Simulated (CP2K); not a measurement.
## Energy of SiC along an even scaling of the cell

System: SiC (2 atoms in the cell).
Method: Kohn-Sham DFT of a periodic cell, PBEsol, GTH-PBE with UZH-TZVP basis, no spin polarisation (CP2K 2026.2).

The 6 runs differ only in the geometry, by an even scaling of the cell at fixed fractional positions. The structure derives from an entry of the Crystallography Open Database.

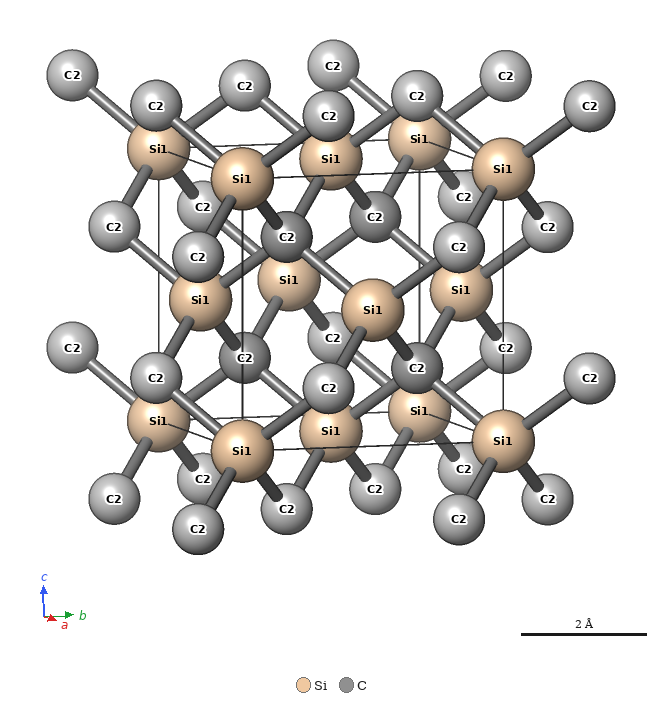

Figure 1. The structure of run 4 (ball-and-stick view of the cell 4 times as large as that of the calculation, set on its symmetry axes, seen slightly off an axis; neighbours outside the cell are drawn fainter; atoms are numbered from 1 in the order of the input).

## Input of run 4
```
&GLOBAL
  PROJECT sic_eos
  RUN_TYPE ENERGY_FORCE
  PRINT_LEVEL LOW
&END GLOBAL
&FORCE_EVAL
  METHOD QS
  STRESS_TENSOR ANALYTICAL
  &DFT
    BASIS_SET_FILE_NAME BASIS_MOLOPT_UZH
    POTENTIAL_FILE_NAME POTENTIAL_UZH
    WFN_RESTART_FILE_NAME previous-RESTART.kp
    &MGRID
      CUTOFF 450
      REL_CUTOFF 60
      NGRIDS 5
    &END MGRID
    &QS
      METHOD GPW
      EPS_DEFAULT 1.0E-10
    &END QS
    &KPOINTS
      SCHEME MONKHORST-PACK 10 10 10
      GAMMA_CENTERED T
      SYMMETRY T
      SYMMETRY_BACKEND SPGLIB
    &END KPOINTS
    &SCF
      SCF_GUESS RESTART
      EPS_SCF 1.0E-6
      MAX_SCF 100
      ADDED_MOS 10
      CHOLESKY OFF
      EPS_EIGVAL 1.0E-7
      &DIAGONALIZATION ON
        ALGORITHM STANDARD
      &END DIAGONALIZATION
      &MIXING ON
        METHOD BROYDEN_MIXING
        ALPHA 0.4
        BETA 1.5
        NBUFFER 8
      &END MIXING
      &SMEAR ON
        METHOD FERMI_DIRAC
        ELECTRONIC_TEMPERATURE 580.23
      &END SMEAR
    &END SCF
    &XC
      &XC_FUNCTIONAL
        &GGA_X_PBE_SOL
        &END GGA_X_PBE_SOL
        &GGA_C_PBE_SOL
        &END GGA_C_PBE_SOL
      &END XC_FUNCTIONAL
    &END XC
    &PRINT
      &KPOINTS ON
      &END KPOINTS
      &MULLIKEN ON
      &END MULLIKEN
      &MO ON
        ENERGIES T
        OCCUPATION_NUMBERS T
        &EACH
          QS_SCF 0
        &END EACH
        ADD_LAST NUMERIC
      &END MO
    &END PRINT
  &END DFT
  &SUBSYS
    &CELL
      ABC 3.1019797045 3.1019797045 3.1019797044
      ALPHA_BETA_GAMMA 60.0000000003 60.0000000005 60.0000000006
      PERIODIC XYZ
    &END CELL
    &COORD
      SCALED
      Si  0.0000000000 0.0000000000 0.0000000000
      C   0.7500000000 0.7500000000 0.7500000000
    &END COORD
    &KIND Si
      BASIS_SET TZVP-MOLOPT-PBE-GTH-q4
      POTENTIAL GTH-PBE-q4
    &END KIND
    &KIND C
      BASIS_SET TZVP-MOLOPT-PBE-GTH-q4
      POTENTIAL GTH-PBE-q4
    &END KIND
    &PRINT
      &ATOMIC_COORDINATES ON
      &END ATOMIC_COORDINATES
      &CELL ON
      &END CELL
      &SYMMETRY ON
      &END SYMMETRY
    &END PRINT
  &END SUBSYS
  &PRINT
    &FORCES ON
    &END FORCES
    &STRESS_TENSOR ON
    &END STRESS_TENSOR
  &END PRINT
&END FORCE_EVAL
```

Command:
```bash
OMP_NUM_THREADS=1 cp2k.psmp -i sic_eos.inp -o sic_eos.out
```

Lattice vectors (Å) and fractional positions of run 4:
```
   3.101980    0.000000    0.000000
   1.550990    2.686393    0.000000
   1.550990    0.895464    2.532756
Si  0.000000  0.000000  0.000000
C   0.750000  0.750000  0.750000
```

Run 3 has the same physical settings and fractional positions; its lattice vectors (Å) are:
```
   3.060889    0.000000    0.000000
   1.530445    2.650808    0.000000
   1.530445    0.883603    2.499205
```

## Results, with one run withheld

```csv
run,volume per atom (Å³),"free energy per atom, from the lowest run given (meV)",pressure (GPa),gap on the mesh (eV)
1,9.725,34.70,17.20,1.35
2,9.932,16.19,11.54,1.37
3,10.139,?,?,?
4,10.553,0.00,−2.51,1.43
5,10.760,5.77,−6.36,1.45
6,10.967,16.30,−9.86,1.47
```

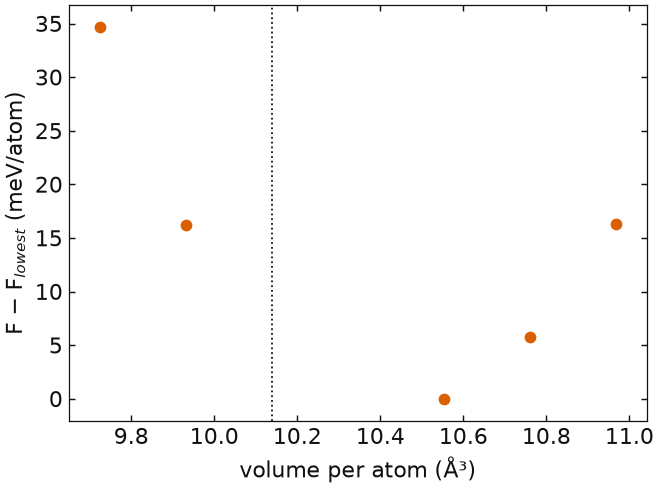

Figure 2. Free energy per atom of the runs given; the dotted line marks run 3.

Fit the runs given and predict run 3.

A cubic polynomial in V^(−2/3) (the Birch–Murnaghan form), fitted to the 5 runs given, misses them by under 0.01 meV per atom. With x = V^(−2/3) − 0.21030 Å⁻², it reads F = −0.76308 + 571.24 x + 3.5952e+05 x² − 1.5749e+05 x³ (meV per atom). At run 3 it gives 4.66 meV per atom, and the run itself gives 4.66. The slope of the fit gives a pressure −dF/dV of 6.40 GPa there, and the run prints 6.40 GPa. The fit has its minimum at 10.428 Å³ per atom, where V d²F/dV² gives 216 GPa: the bulk modulus at this level, since symmetry fixes the shape and the positions. The gap on the mesh goes, without turning, from 1.35 eV in run 1 to 1.47 eV in run 6; run 3 has 1.39 eV. These are gaps of this functional on this mesh, which can miss the band edges; they aren't the measured gap.

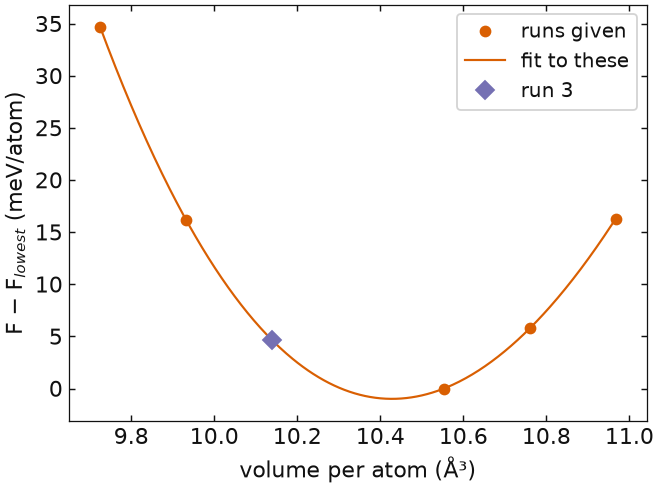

Figure 3. The fit and the withheld run.

## Some lines of the output (run 3)
```
[...]
  Total energy:                                                -9.62563567327405
  Total energy (extrapolated to T->0):                         -9.62563567303799
 MO| E(Fermi):            0.329651 a.u.          8.970264 eV
 MO| Band gap:            0.265422 a.u.          7.222487 eV
 MO| Band gap:            0.242093 a.u.          6.587698 eV
 MO| Band gap:            0.209324 a.u.          5.696002 eV
 MO| Band gap:            0.181624 a.u.          4.942253 eV
 MO| Band gap:            0.189718 a.u.          5.162501 eV
 MO| Band gap:            0.206437 a.u.          5.617430 eV
 MO| Band gap:            0.221544 a.u.          6.028509 eV
 MO| Band gap:            0.241874 a.u.          6.581738 eV
 MO| Band gap:            0.260213 a.u.          7.080756 eV
 MO| Band gap:            0.238753 a.u.          6.496789 eV
 MO| Band gap:            0.237919 a.u.          6.474094 eV
```

Cost: 6 timed runs behind this (PBEsol single point; inputs of 2 atoms) took 64 s to 2 min of wall time each (median 74 s), on one thread of Arm Neoverse N1. The hosts were shared with other jobs, which can slow a run.
